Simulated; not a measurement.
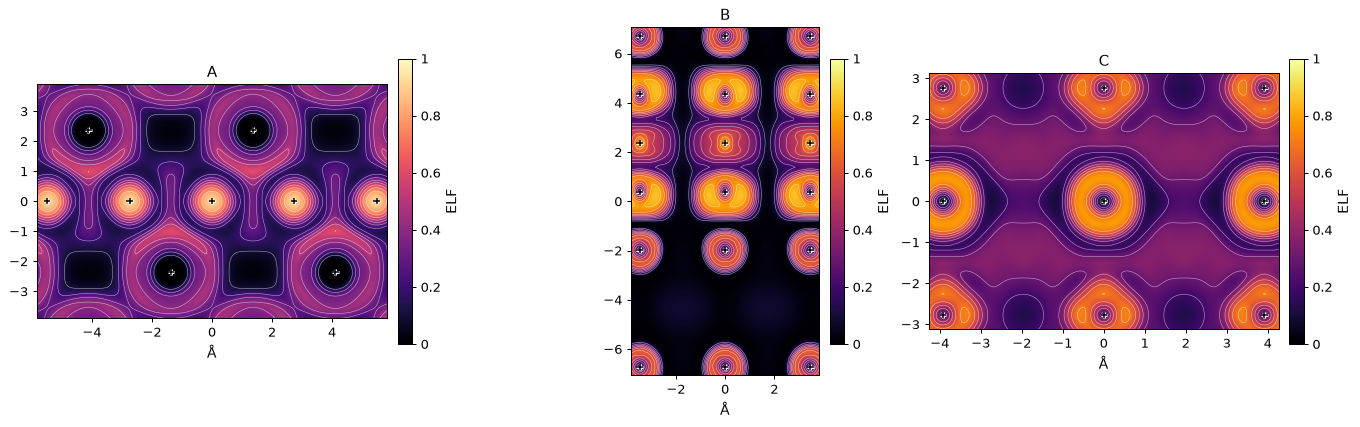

The electron localisation function of 3 systems, each on a plane through atoms (crosses mark nuclei in the plane).

Computed with DFT PBE, scalar-relativistic, plane waves, PAW.

System 1: MnSb, the (110) plane of the conventional cell. Space group P6₃/mmc; changed on purpose from its base cell (strain along c alone, the other axes held, atoms relaxed: -2.0 %); spin-polarised.

System 2: NbIr3, the (110) plane of the conventional cell. Space group Pm-3m; computed without spin polarisation.

```xyz
4
Lattice="3.9214 0.0000 0.0000 0.0000 3.9214 0.0000 0.0000 0.0000 3.9214" Properties=species:S:1:pos:R:3 pbc="T T T"
Nb    0.0000    0.0000    0.0000
Ir    0.0000    1.9607    1.9607
Ir    1.9607    0.0000    1.9607
Ir    1.9607    1.9607    0.0000
```

System 3: Na2HgO2, the (100) plane of the conventional cell. Space group I4/mmm.

**Match each panel to its system.**

Panel A is system 1, MnSb: the plane holds Mn and Sb. Mn–Sb (2.73 Å): the ELF reaches about 0.55 near the midpoint. Panel B is system 3, Na2HgO2: the plane holds Na, Hg and O. Hg–O (1.99 Å): the ELF peaks at about 0.75 in the valence shell of O, 0.6 Å from its nucleus, and is about 0.25 at the midpoint (no localised pair shows between them). Panel C is system 2, NbIr3: the plane holds Nb and Ir. Nb–Ir (2.77 Å): the ELF is about 0.35 at the midpoint.

Wall time of the runs: PBE single point (4 atoms), 38 s; PBE cell relaxation (2 runs, 4 to 5 atoms), 21 to 72 s each. They ran on one thread of AMD EPYC 9R45 (Zen 5). Launch command: `dft run input.yaml --threads 1 --pin off --max-ram 2560MiB --backend cpu --events-out ev --progress --plain --runs-dir out`. Each time covers all that its run computed. The hosts were shared, so the times are rough. The program was a development build.
